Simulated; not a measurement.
**SiO$_{2}$: density, localisation and related maps**

Input file:

```
crystal:
  lattice:
    - [5.142730215, -5.996984475, 0.0]
    - [5.142730215, 5.996984475, 0.0]
    - [0.0, 0.0, 10.06611816]
  atoms:
    - { symbol: Si, position: [0.82107849, 0.39116441, 0.34897135] }
    - { symbol: Si, position: [0.60883559, 0.17892151, 0.15102865] }
    - { symbol: Si, position: [0.39116441, 0.82107849, 0.15102865] }
    - { symbol: Si, position: [0.17892151, 0.60883559, 0.34897135] }
    - { symbol: Si, position: [0.17892151, 0.60883559, 0.65102865] }
    - { symbol: Si, position: [0.39116441, 0.82107849, 0.84897135] }
    - { symbol: Si, position: [0.60883559, 0.17892151, 0.84897135] }
    - { symbol: Si, position: [0.82107849, 0.39116441, 0.65102865] }
    - { symbol: Si, position: [0.5, 0.5, 0.25] }
    - { symbol: Si, position: [0.5, 0.5, 0.75] }
    - { symbol: O, position: [0.67042982, 0.50964192, 0.34067416] }
    - { symbol: O, position: [0.49035808, 0.32957018, 0.15932584] }
    - { symbol: O, position: [0.50964192, 0.67042982, 0.15932584] }
    - { symbol: O, position: [0.32957018, 0.49035808, 0.34067416] }
    - { symbol: O, position: [0.32957018, 0.49035808, 0.65932584] }
    - { symbol: O, position: [0.50964192, 0.67042982, 0.84067416] }
    - { symbol: O, position: [0.49035808, 0.32957018, 0.84067416] }
    - { symbol: O, position: [0.67042982, 0.50964192, 0.65932584] }
    - { symbol: O, position: [0.83780063, 0.32657871, 0.5] }
    - { symbol: O, position: [0.67342129, 0.16219937, 0.0] }
    - { symbol: O, position: [0.32657871, 0.83780063, 0.0] }
    - { symbol: O, position: [0.16219937, 0.67342129, 0.5] }
    - { symbol: O, position: [0.77057095, 0.22942905, 0.25] }
    - { symbol: O, position: [0.22942905, 0.77057095, 0.25] }
    - { symbol: O, position: [0.22942905, 0.77057095, 0.75] }
    - { symbol: O, position: [0.77057095, 0.22942905, 0.75] }
    - { symbol: O, position: [0.0, 0.5, 0.30209248] }
    - { symbol: O, position: [0.5, 0.0, 0.19790752] }
    - { symbol: O, position: [0.0, 0.5, 0.69790752] }
    - { symbol: O, position: [0.5, 0.0, 0.80209248] }
kpoints:
  mp_grid: { grid: [3, 3, 3] }
scf:
  occupations: { method: fermi_dirac, width: 0.02 }
hamiltonian:
  xc: pbe
  pseudopotentials: { kind: paw }
output:
  forces: true
  stress: true
  populations: true
  efg: { quadrupole_moments_barn: { O: -0.02558 }, contact_densities: true }
  write_density: true
  write_potential: true
  elf: true
  volumetric_format: npy
```

Run with:

```sh
dft run input.yaml --threads 1 --pin off --max-ram 2560MiB --backend cpu --events-out ev --progress --plain --runs-dir out
```

Below, planes, directions and counts refer to the conventional cell (a = 10.29 Å, b = 11.99 Å, c = 10.07 Å, α = 90.00°, β = 90.00°, γ = 90.00°).

Space group Cccm; a cell that goes back to a database of computed crystals (as listed there, or changed since), not necessarily the ambient phase; not relaxed (largest force 0.5 eV/Å); computed pressure about 3 GPa in this cell.

Method: DFT, PBE, plane-wave PAW, default files, scalar-relativistic.

In a PAW calculation such maps are meaningful between the atoms, not at the nuclei.

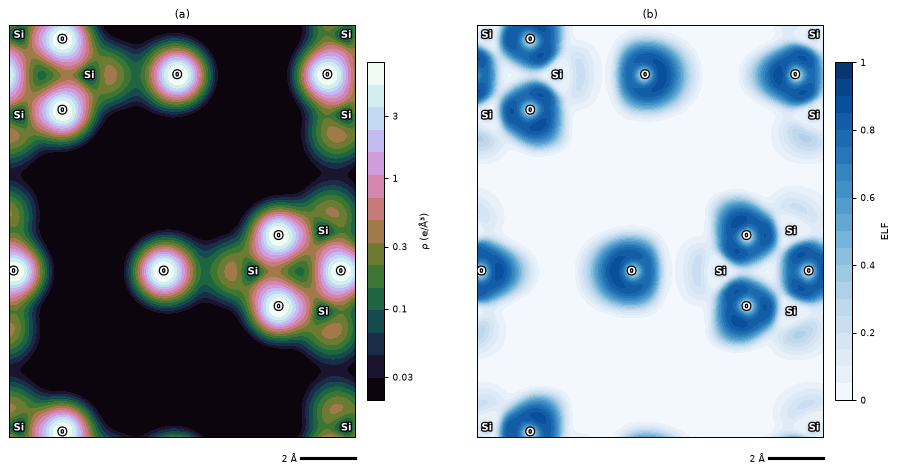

Figure 1. (a) valence pseudo-density; (b) ELF on the (101̄) plane of the conventional cell.

Q: What does the map show?

A:
- Atoms in the plane: Si and O.
- Si–O (1.62 Å): ρ is about 1.2 e/Å³ halfway; the ELF peaks at about 0.85 between the atoms, as expected for a polar covalent bond.
- The density dies away to nearly zero in the voids.
- The ELF also peaks beside O, away from the bonds: lone-pair regions.

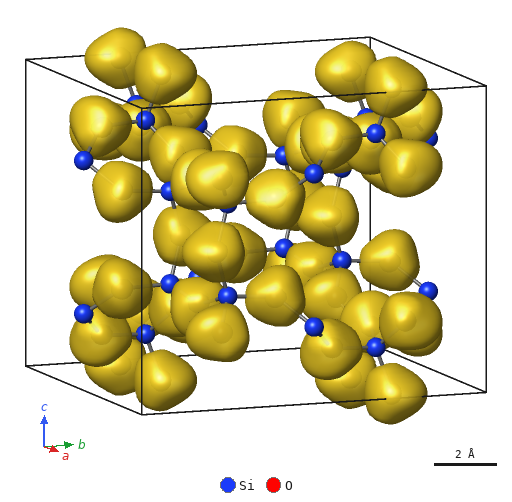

Figure 2. Isosurface of the electron localisation function at 0.65 (yellow), seen slightly off an axis. Only the valence region is drawn (cores and ρ < 0.01 e/Å³ removed). Sticks mark near contacts.

Q: Where are the electrons localised?

A: At this value the surface marks out 40 regions on O in which the atom's valence shell and bonds are merged, counted in one cell of 60 atoms. Any copies at cell faces, edges or corners count once.


Si–O (1.61 Å): the ELF peaks at about 0.85 between the atoms (a shared but strongly polarised pair).

Q: Does the calculation give a band gap?

A: It is gapped, with a Kohn–Sham gap of 5.8 eV on the k-point mesh, an upper bound to the gap of this method.

A run of the calculation behind this (30 atoms in its input) needed 76 s of wall time on one thread of Arm Neoverse V1. The host was shared, so the time is rough. The program was a development build.
